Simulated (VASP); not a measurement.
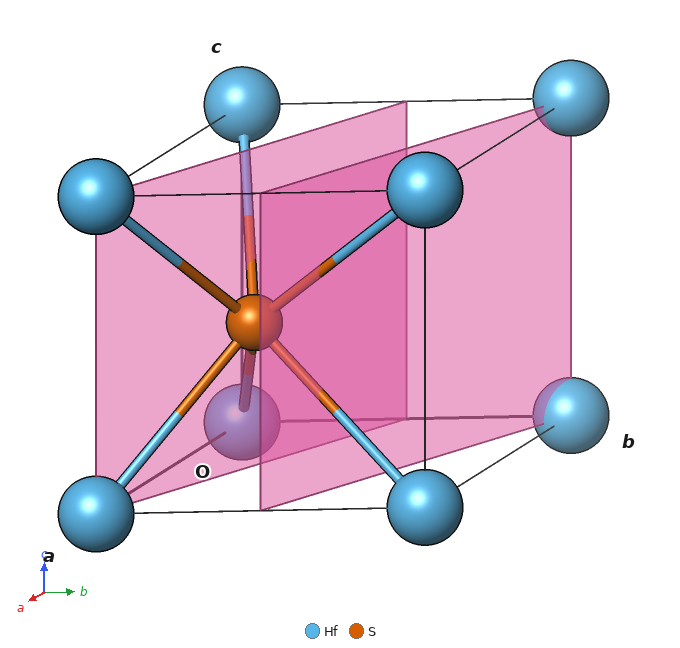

Crystal: HfS, a cell listed in the Materials Project, as set up for an electronic-structure calculation. Every member of one family of equally spaced planes, hx + ky + lz = a whole number, that cuts the unit cell is shaded (one member passes through the origin O, touching the cell only at an edge or corner). All values are computed from the atomic coordinates in the standard setting (tolerance 0.002 Å).

a = 3.385 Å, b = 3.385 Å, c = 3.429 Å, α = 90.00°, β = 90.00°, γ = 120.00°.

### What are the Miller indices?

(1 2 0), in four indices (1 2 −3 0); the opposite sign names the same planes. The member next to the origin meets the axes a at 1, b at 1/2, c never.

### What is the spacing?

d = 1.108 Å.

### Which atoms of the cell lie in these planes (within 0.03 Å)?

The Hf atom.

The PBE single point behind this (2 atoms in its input) took 17 s of wall time on one MPI rank of AMD EPYC 9R45 (Zen 5). The command was `mpirun -np 1 vasp_std > vasp.out`. The host was shared with other jobs, which can slow a run.
